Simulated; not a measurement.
**Ga₂AsP: geometry relaxation (part 1 of 3)**

Ga₂AsP (slab, 16 atoms in the cell), computed with DFT PBEsol, scalar-relativistic, plane waves, PAW, no spin polarisation.

The structure derives from a Materials Project entry. It belongs to a series of runs on one base structure; here: (1 0 1) slab, atoms relaxed.

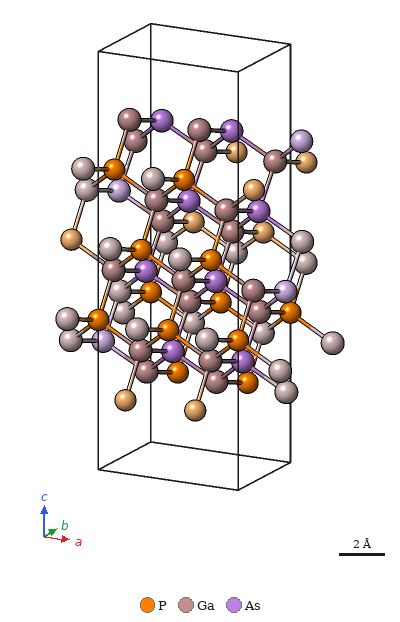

Figure 1. The starting structure (ball-and-stick view of the 2 × 1 repeat of the cell, with the vacuum cut short, seen slightly off an axis; neighbours outside the cell are drawn fainter). An atom can appear more than once, as a periodic image.

**Input**
```yaml
crystal:
  lattice:
    - [3.9221596238, 0.0, 0.0]
    - [-1.9610798119, 6.5078762623, 0.0]
    - [0.0, 0.0, 27.1339429785]
  atoms:
    - { symbol: P, position: [0.4546874087, 0.9093748173, 0.276406566] }
    - { symbol: Ga, position: [0.2764522455, 0.5529044909, 0.2915115184] }
    - { symbol: As, position: [0.7269466813, 0.4538933626, 0.3380806425] }
    - { symbol: Ga, position: [0.5417711579, 0.0835423158, 0.3537737719] }
    - { symbol: P, position: [9.01388e-05, 0.0001802776, 0.3996797867] }
    - { symbol: Ga, position: [0.8218549756, 0.6437099512, 0.4147847392] }
    - { symbol: As, position: [0.2723494114, 0.5446988229, 0.4613538632] }
    - { symbol: Ga, position: [0.087173888, 0.174347776, 0.4770469926] }
    - { symbol: P, position: [0.5454928689, 0.0909857379, 0.5229530074] }
    - { symbol: Ga, position: [0.3672577057, 0.7345154115, 0.5380579599] }
    - { symbol: As, position: [0.8177521416, 0.6355042831, 0.5846270839] }
    - { symbol: Ga, position: [0.6325766182, 0.2651532363, 0.6003202133] }
    - { symbol: P, position: [0.0908955991, 0.1817911981, 0.6462262281] }
    - { symbol: Ga, position: [0.9126604359, 0.8253208717, 0.6613311806] }
    - { symbol: As, position: [0.3631548717, 0.7263097434, 0.7079003046] }
    - { symbol: Ga, position: [0.1779793483, 0.3559586966, 0.723593434] }
basis:
  ecutwfc: 420
kpoints:
  mp_grid: { grid: [7, 4, 1] }
hamiltonian:
  xc: pbesol
scf:
  occupations: { method: gaussian, width: 0.05 }
output:
  forces: true
  eigenvalues: true
  write_density: true
  write_potential: true
  elf: true
  volumetric_format: npy
relax:
  adjacent_minimum: "off"
  f_tol: 0.02
  max_steps: 60
efield:
  axis: 3
  dipole_correction: true
  ramp_width: 0.04
```

Run on 2 threads of Intel Xeon (Sapphire Rapids), 192 GiB of memory available, shared host.

Command:
```bash
dft run input.yaml --threads 2 --pin off --max-ram 5120MiB --backend cpu --events-out ev --progress --plain --runs-dir out
```

**Output**
```
Warning: crystal.symmetry: narrowed to the stabiliser of the k-point mesh — unitary ops 2 → 1; excluded 1 operation that carries a point of the 7×4×1 mesh (shift [0, 0, 0]) off the mesh (the run samples exactly the mesh kpoints.mp_grid names, as under crystal.symmetry.detect: false, and its converged state has the mesh's symmetry, not the crystal's; ε∞, the Born charges and the force constants of a linear response (`dielectric:` by the response, `phonons.method: dfpt`) are averaged over those of the crystal's operations that the state keeps within a tolerance, where `mesh_tensors`, `unaveraged_element` or `gamma_mean_max_change_ev_ang2` stands beside them; a row that `dielectric.field_direction` solves alone is averaged likewise, with nothing beside; a Γ-centred mesh of equal divisions is mapped onto itself by every operation and keeps the whole group, as does a half-shifted one under kpoints.further_shifts: images)
Engine: dft, x86_64-unknown-linux-gnu
Pseudopotentials: kind: paw
Pseudopotential: P, paw, valence charge 5, recommended cutoff 420 eV (normal), P.paw
Pseudopotential: Ga, paw, valence charge 13, recommended cutoff 420 eV (normal), Ga.paw
Pseudopotential: As, paw, valence charge 15, recommended cutoff 420 eV (normal), As.paw
Functional definition: PBEsol
  exchange = pbesol_x
  correlation = pbesol_c
Crystal: 16 atoms, lattice volume = 692.592 Å³
Basis set: ecut = 420 eV, 13609 PW (Γ), exchange–correlation on 54×96×384 points (8 copies of the dense FFT grid, shifted against one another)
Bands: 111, of which v1, the nominal top of the filled ones, is band 92 counted from 1 (91 counted from 0)
Symmetry: 1 space group operations
k-points: 15 of 28 (time reversal used)
Non-local potential: P, projectors of the file, l = 0: 2, l = 1: 2, l = 2: 2
Non-local potential: Ga, projectors of the file, l = 0: 2, l = 1: 2, l = 2: 3, l = 3: 1
Non-local potential: As, projectors of the file, l = 0: 2, l = 1: 2, l = 2: 3, l = 3: 1
PAW form: soft (Blöchl's): semilocal exchange-correlation on the pseudo side does not see the compensation charge
PAW frozen core: P, regenerated for the run's functional, and the local potential with it (the file was generated under x = pbe(κ = 0.804, μ = 0.2195149727645171), c = pbe(β = 0.06672455060314922))
PAW frozen core: Ga, regenerated for the run's functional, and the local potential with it (the file was generated under x = pbe(κ = 0.804, μ = 0.2195149727645171), c = pbe(β = 0.06672455060314922))
PAW frozen core: As, regenerated for the run's functional, and the local potential with it (the file was generated under x = pbe(κ = 0.804, μ = 0.2195149727645171), c = pbe(β = 0.06672455060314922))
PAW one-centre angular grid: P, 110 points (default); XC on 64 Gauss nodes
PAW one-centre angular grid: Ga, 590 points (default); XC on 64 Gauss nodes
PAW one-centre angular grid: As, 590 points (default); XC on 64 Gauss nodes
Initial density: superposition of atomic densities (neutral atoms: chi_scale 0, normalization atom), corrected by the library's trained network
Initial wavefunctions: pseudopotential atomic-orbital guess
Functional: x = pbesol(κ = 0.804, μ = 0.12345679012345678), c = pbesol(β = 0.046)
SCF iter   1: F=—  HF=-52158.115726 eV  |F-HF|=—  |Δ(HF+E_count)|=         —  Δρ=2.70e-3  dr2=1.59e-1  ethr=1.77e-3  p=0.027 e·Å  D=6.95e-3 V/Å  ΔV_dip=-0.19 eV  dr2_dipole=7.49e-2  V_vac-E_F(+/−)=4.96/5.15 eV  ⟨swp⟩=7.9  Hψ=6772  notcnv=0  defer=57
efield: sawtooth ramp at fractional position 0.9800 (placed from the atoms, in the widest stretch of the axis that holds none; the zero of the levels goes with the place), width 0.0400; the density the first Hamiltonian is built on has a dipole p = 0.027 e·Å; the dipole correction subtracts the counter field D = 6.95e-3 V/Å, which shifts the + side's vacuum level by -0.19 eV against the − side's; the planar-averaged density in the ramp window peaks in size at 1.8e-5 e/Å³
preconditioner: auto → LDOS  [metal: Δε(μ)=0.015 eV  Ē_g=13.663 eV  σ=0.050 eV  W_gap=0.17  n_scr=134 (ndim 8)  ℏωp=16.9 eV  f_vac=0.462  D(μ)=12.27/eV (n_scr^D=60)  β→1.0]
SCF iter   2: F=—  HF=-52158.088807 eV  |F-HF|=—  |Δ(HF+E_count)|=   2.69e-2  Δρ=1.39e-3  dr2=4.99e-2  ethr=8.65e-5  p=-0.008 e·Å  D=-2.22e-3 V/Å  ΔV_dip=0.06 eV  dr2_dipole=1.69e-2  V_vac-E_F(+/−)=5.02/4.96 eV  ⟨swp⟩=2.7  Hψ=3138  notcnv=0  defer=174
SCF iter   3: F=—  HF=-52158.084170 eV  |F-HF|=—  |Δ(HF+E_count)|=   4.64e-3  Δρ=8.56e-4  dr2=2.44e-2  ethr=2.71e-5  p=-0.006 e·Å  D=-1.69e-3 V/Å  ΔV_dip=0.05 eV  dr2_dipole=1.07e-2  V_vac-E_F(+/−)=5.02/4.97 eV  ⟨swp⟩=2.0  Hψ=2982  notcnv=0  defer=174
SCF iter   4: F=—  HF=-52158.080426 eV  |F-HF|=—  |Δ(HF+E_count)|=   3.74e-3  Δρ=4.19e-4  dr2=7.07e-3  ethr=1.33e-5  p=-0.017 e·Å  D=-4.45e-3 V/Å  ΔV_dip=0.12 eV  dr2_dipole=2.08e-3  V_vac-E_F(+/−)=5.03/4.91 eV  ⟨swp⟩=2.0  Hψ=2655  notcnv=0  defer=174
SCF iter   5: F=—  HF=-52158.079346 eV  |F-HF|=—  |Δ(HF+E_count)|=   1.08e-3  Δρ=2.12e-4  dr2=1.35e-3  ethr=3.84e-6  p=-0.020 e·Å  D=-5.23e-3 V/Å  ΔV_dip=0.14 eV  dr2_dipole=4.50e-4  V_vac-E_F(+/−)=5.04/4.90 eV  ⟨swp⟩=2.0  Hψ=2326  notcnv=0  defer=174
SCF iter   6: F=—  HF=-52158.079304 eV  |F-HF|=—  |Δ(HF+E_count)|=   4.16e-5  Δρ=1.26e-4  dr2=5.35e-4  ethr=7.34e-7  p=-0.020 e·Å  D=-5.32e-3 V/Å  ΔV_dip=0.14 eV  dr2_dipole=9.11e-5  V_vac-E_F(+/−)=5.04/4.90 eV  ⟨swp⟩=2.9  Hψ=3053  notcnv=0  defer=174
SCF iter   7: F=—  HF=-52158.079269 eV  |F-HF|=—  |Δ(HF+E_count)|=   3.51e-5  Δρ=7.91e-5  dr2=2.85e-4  ethr=2.91e-7  p=-0.021 e·Å  D=-5.52e-3 V/Å  ΔV_dip=0.15 eV  dr2_dipole=1.76e-5  V_vac-E_F(+/−)=5.04/4.89 eV  ⟨swp⟩=2.0  Hψ=1805  notcnv=0  defer=174
SCF iter   8: F=—  HF=-52158.079253 eV  |F-HF|=—  |Δ(HF+E_count)|=   1.60e-5  Δρ=5.70e-5  dr2=1.53e-4  ethr=1.55e-7  p=-0.021 e·Å  D=-5.59e-3 V/Å  ΔV_dip=0.15 eV  dr2_dipole=2.45e-6  V_vac-E_F(+/−)=5.04/4.89 eV  ⟨swp⟩=1.7  Hψ=1501  notcnv=0  defer=174
SCF iter   9: F=—  HF=-52158.079242 eV  |F-HF|=—  |Δ(HF+E_count)|=   1.12e-5  Δρ=4.23e-5  dr2=7.27e-5  ethr=8.29e-8  p=-0.022 e·Å  D=-5.63e-3 V/Å  ΔV_dip=0.15 eV  dr2_dipole=4.45e-6  V_vac-E_F(+/−)=5.05/4.89 eV  ⟨swp⟩=2.0  Hψ=1574  notcnv=0  defer=174
SCF iter  10: F=—  HF=-52158.079236 eV  |F-HF|=—  |Δ(HF+E_count)|=   6.25e-6  Δρ=3.16e-5  dr2=3.18e-5  ethr=3.95e-8  p=-0.022 e·Å  D=-5.67e-3 V/Å  ΔV_dip=0.15 eV  dr2_dipole=2.11e-6  V_vac-E_F(+/−)=5.05/4.89 eV  ⟨swp⟩=2.0  Hψ=1680  notcnv=0  defer=174
SCF iter  11: F=—  HF=-52158.079234 eV  |F-HF|=—  |Δ(HF+E_count)|=   1.25e-6  Δρ=2.27e-5  dr2=1.33e-5  ethr=1.73e-8  p=-0.022 e·Å  D=-5.70e-3 V/Å  ΔV_dip=0.15 eV  dr2_dipole=5.67e-7  V_vac-E_F(+/−)=5.05/4.89 eV  ⟨swp⟩=2.0  Hψ=2536  notcnv=0  defer=174
SCF iter  12: F=-52158.079229 eV  HF=-52158.079233 eV  |F-HF|=4.02e-6  |Δ(HF+E_count)|=   1.33e-6  Δρ=1.35e-5  dr2=5.18e-6  ethr=5.43e-9  p=-0.022 e·Å  D=-5.70e-3 V/Å  ΔV_dip=0.15 eV  dr2_dipole=3.19e-7  V_vac-E_F(+/−)=5.05/4.89 eV  ⟨swp⟩=20.3  Hψ=18625  notcnv=0
SCF 1 converged in 12 iterations: F = -52158.079229 eV  dr2 = 5.18e-6
  greatest PAW one-centre occupation: 0.999 electrons in one spin orbital (limit 2), on the As atom at site 14 (counted from 0), in its partial waves of l = 2
relax step   1: F+E_penalty+E_count = -52158.07922908 eV  Δ(F+E_penalty+E_count) = +0.000e0 eV  max|allowed force component| = 1.504e0 eV/Å  Δτ_max = 0.0000 Å  (12 SCF iters, dr2 threshold 1.00e-5 eV, accepted)
Initial density: handed on by an earlier stage of this run
Initial wavefunctions: those handed on with the density
iter 1 solved again at ethr=7.72e-5 eV; its pass at ethr=3.10e-3 eV (dr2=1.42e-1 eV) is discarded
SCF iter   1: F=—  HF=-52158.643774 eV  |F-HF|=—  |Δ(HF+E_count)|=         —  Δρ=4.24e-3  dr2=1.42e-1  ethr=7.72e-5  p=-0.022 e·Å  D=-5.70e-3 V/Å  ΔV_dip=0.15 eV  dr2_dipole=1.58e-2  V_vac-E_F(+/−)=4.96/4.81 eV  ⟨swp⟩=1.6  Hψ=5704  notcnv=0  defer=166
efield: sawtooth ramp at fractional position 0.9800 (handed on by an earlier solve), width 0.0400; the density the first Hamiltonian is built on has a dipole p = -0.022 e·Å; the dipole correction subtracts the counter field D = -5.70e-3 V/Å, which shifts the + side's vacuum level by +0.15 eV against the − side's; the planar-averaged density in the ramp window peaks in size at 7.9e-7 e/Å³
preconditioner: auto → LDOS  [metal: Δε(μ)=0.025 eV  Ē_g=13.696 eV  σ=0.050 eV  W_gap=0.27  n_scr=134 (ndim 8)  ℏωp=16.9 eV  f_vac=0.463  D(μ)=13.10/eV (n_scr^D=68)  β→1.0]
SCF iter   2: F=—  HF=-52158.626760 eV  |F-HF|=—  |Δ(HF+E_count)|=   1.70e-2  Δρ=1.41e-3  dr2=4.62e-2  ethr=7.72e-5  p=-0.030 e·Å  D=-7.74e-3 V/Å  ΔV_dip=0.21 eV  dr2_dipole=2.16e-2  V_vac-E_F(+/−)=4.99/4.78 eV  ⟨swp⟩=2.7  Hψ=2828  notcnv=0  defer=166
SCF iter   3: F=—  HF=-52158.622788 eV  |F-HF|=—  |Δ(HF+E_count)|=   3.97e-3  Δρ=7.70e-4  dr2=3.21e-2  ethr=2.51e-5  p=-0.019 e·Å  D=-4.90e-3 V/Å  ΔV_dip=0.13 eV  dr2_dipole=8.47e-3  V_vac-E_F(+/−)=4.99/4.85 eV  ⟨swp⟩=2.0  Hψ=2145  notcnv=0  defer=167
SCF iter   4: F=—  HF=-52158.621231 eV  |F-HF|=—  |Δ(HF+E_count)|=   1.56e-3  Δρ=6.09e-4  dr2=1.58e-2  ethr=1.74e-5  p=-0.023 e·Å  D=-5.92e-3 V/Å  ΔV_dip=0.16 eV  dr2_dipole=5.74e-3  V_vac-E_F(+/−)=4.99/4.83 eV  ⟨swp⟩=2.0  Hψ=1694  notcnv=0  defer=168
SCF iter   5: F=—  HF=-52158.620692 eV  |F-HF|=—  |Δ(HF+E_count)|=   5.39e-4  Δρ=4.65e-4  dr2=8.73e-3  ethr=8.57e-6  p=-0.020 e·Å  D=-5.21e-3 V/Å  ΔV_dip=0.14 eV  dr2_dipole=1.41e-3  V_vac-E_F(+/−)=4.99/4.85 eV  ⟨swp⟩=2.0  Hψ=2500  notcnv=0  defer=168
SCF iter   6: F=—  HF=-52158.619737 eV  |F-HF|=—  |Δ(HF+E_count)|=   9.55e-4  Δρ=3.06e-4  dr2=3.26e-3  ethr=4.75e-6  p=-0.020 e·Å  D=-5.09e-3 V/Å  ΔV_dip=0.14 eV  dr2_dipole=1.69e-4  V_vac-E_F(+/−)=4.99/4.86 eV  ⟨swp⟩=2.0  Hψ=2302  notcnv=0  defer=168
SCF iter   7: F=—  HF=-52158.619482 eV  |F-HF|=—  |Δ(HF+E_count)|=   2.54e-4  Δρ=2.00e-4  dr2=1.39e-3  ethr=1.77e-6  p=-0.018 e·Å  D=-4.77e-3 V/Å  ΔV_dip=0.13 eV  dr2_dipole=3.56e-6  V_vac-E_F(+/−)=4.99/4.86 eV  ⟨swp⟩=1.9  Hψ=1597  notcnv=0  defer=168
SCF iter   8: F=—  HF=-52158.619328 eV  |F-HF|=—  |Δ(HF+E_count)|=   1.54e-4  Δρ=1.27e-4  dr2=6.31e-4  ethr=7.57e-7  p=-0.017 e·Å  D=-4.37e-3 V/Å  ΔV_dip=0.12 eV  dr2_dipole=6.17e-5  V_vac-E_F(+/−)=4.98/4.86 eV  ⟨swp⟩=2.0  Hψ=2500  notcnv=0  defer=168
SCF iter   9: F=—  HF=-52158.619249 eV  |F-HF|=—  |Δ(HF+E_count)|=   7.95e-5  Δρ=8.38e-5  dr2=2.31e-4  ethr=3.43e-7  p=-0.016 e·Å  D=-4.22e-3 V/Å  ΔV_dip=0.11 eV  dr2_dipole=2.07e-5  V_vac-E_F(+/−)=4.97/4.86 eV  ⟨swp⟩=2.0  Hψ=2518  notcnv=0  defer=168
SCF iter  10: F=-52158.619190 eV  HF=-52158.619223 eV  |F-HF|=3.30e-5  |Δ(HF+E_count)|=   2.59e-5  Δρ=4.73e-5  dr2=4.72e-5  ethr=5.43e-8  p=-0.016 e·Å  D=-4.15e-3 V/Å  ΔV_dip=0.11 eV  dr2_dipole=3.23e-7  V_vac-E_F(+/−)=4.97/4.86 eV  ⟨swp⟩=20.9  Hψ=19268  notcnv=0
SCF 2 converged in 10 iterations: F = -52158.619190 eV  dr2 = 4.72e-5
relax step   2: F+E_penalty+E_count = -52158.61918964 eV  Δ(F+E_penalty+E_count) = -5.400e-1 eV  max|allowed force component| = 9.454e-1 eV/Å  Δτ_max = 0.1948 Å  (10 SCF iters, dr2 threshold 1.00e-4 eV, accepted)
[... from here on the SCF iterations and repeated set-up lines of each step are left out, up to the last step ...]
SCF 3 converged in 13 iterations: F = -52159.002577 eV  dr2 = 3.71e-5
relax step   3: F+E_penalty+E_count = -52159.00257654 eV  Δ(F+E_penalty+E_count) = -3.834e-1 eV  max|allowed force component| = 4.403e-1 eV/Å  Δτ_max = 0.1949 Å  (13 SCF iters, dr2 threshold 5.59e-5 eV, accepted)
SCF 4 converged in 13 iterations: F = -52159.162348 eV  dr2 = 1.88e-5
relax step   4: F+E_penalty+E_count = -52159.16234780 eV  Δ(F+E_penalty+E_count) = -1.598e-1 eV  max|allowed force component| = 3.809e-1 eV/Å  Δτ_max = 0.1976 Å  (13 SCF iters, dr2 threshold 4.20e-5 eV, accepted)
SCF 5 converged in 8 iterations: F = -52159.268352 eV  dr2 = 1.47e-5
relax step   5: F+E_penalty+E_count = -52159.26835238 eV  Δ(F+E_penalty+E_count) = -1.060e-1 eV  max|allowed force component| = 5.209e-1 eV/Å  Δτ_max = 0.2000 Å  (8 SCF iters, dr2 threshold 3.15e-5 eV, accepted)
SCF 6 converged in 7 iterations: F = -52159.372235 eV  dr2 = 8.41e-5
relax step   6: F+E_penalty+E_count = -52159.37223505 eV  Δ(F+E_penalty+E_count) = -1.039e-1 eV  max|allowed force component| = 2.585e-1 eV/Å  Δτ_max = 0.1931 Å  (7 SCF iters, dr2 threshold 1.00e-4 eV, accepted)
SCF 7 converged in 10 iterations: F = -52159.399274 eV  dr2 = 1.28e-5
```

Timing: the PBEsol relaxation behind this (16 atoms in its input) needed 16 min on 2 threads of Intel Xeon Platinum 8488C (Sapphire Rapids). The machine was shared, so the time is rough. The program was a development build.
